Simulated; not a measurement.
A periodic structure is given below.

```xyz
8
Lattice="4.6913 0.0000 0.0000 0.0000 5.3752 0.0000 -1.7679 0.0000 4.8098" Properties=species:S:1:pos:R:3 pbc="T T T"
Si    2.3457    3.9980    0.0000
Si    2.3457    0.9410    0.0000
Si    2.7732    0.2181    2.8373
Si    0.1502    0.2181    1.9725
Si    0.0000    1.3104    0.0000
Si    0.0000    3.6285    0.0000
Si    0.4275    2.9057    2.8373
Si    2.4959    2.9057    1.9725
```

Question: What crystal do these data define?

Answer: The element is silicon. Its lattice is base-centred monoclinic, its space group C2 (No. 5). The cell holds eight atoms. Si takes three kinds of site: 2a with five Si in a distorted trigonal bipyramidal arrangement at 2.26 to 2.37 Å; 2a with three Si at 2.32 to 2.37 Å; 4c with two Si in a bent arrangement at 2.24 to 2.26 Å. The bonds build a three-dimensional framework.

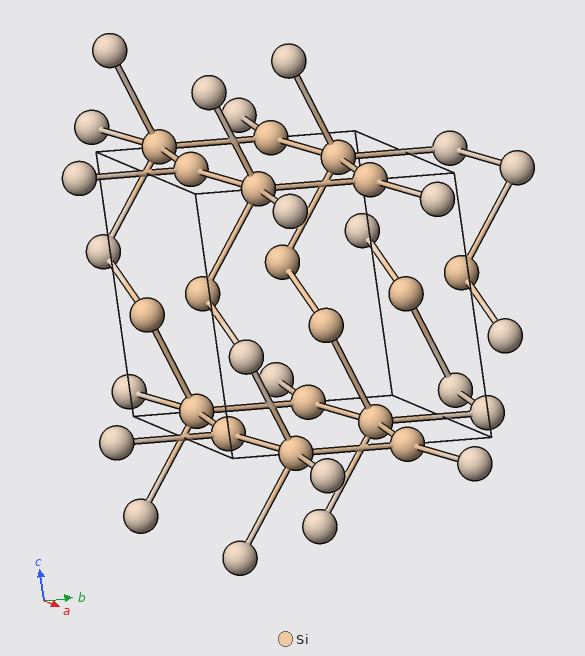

The crystal in a ball-and-stick representation, seen slightly off an axis. Thin lines show the conventional unit cell, with boundary atoms drawn in all their periodic places. Atoms just outside the outline that bond to atoms inside are added, in fainter colours. Colours: silicon light orange.

The starting point was a structure listed in the Materials Project. The cell was then strained or its atoms displaced on purpose. The program was used for an electronic-structure calculation on it.

At this level of theory the cell isn't at rest (compressed, at 8 GPa and force components up to 1.7 eV/Å), so its distances can differ from those at equilibrium, the more so the softer the solid.

The PBEsol single point behind this (4 atoms in its input) took 21 s (wall time) on one thread (processor not recorded). The program was a development build.
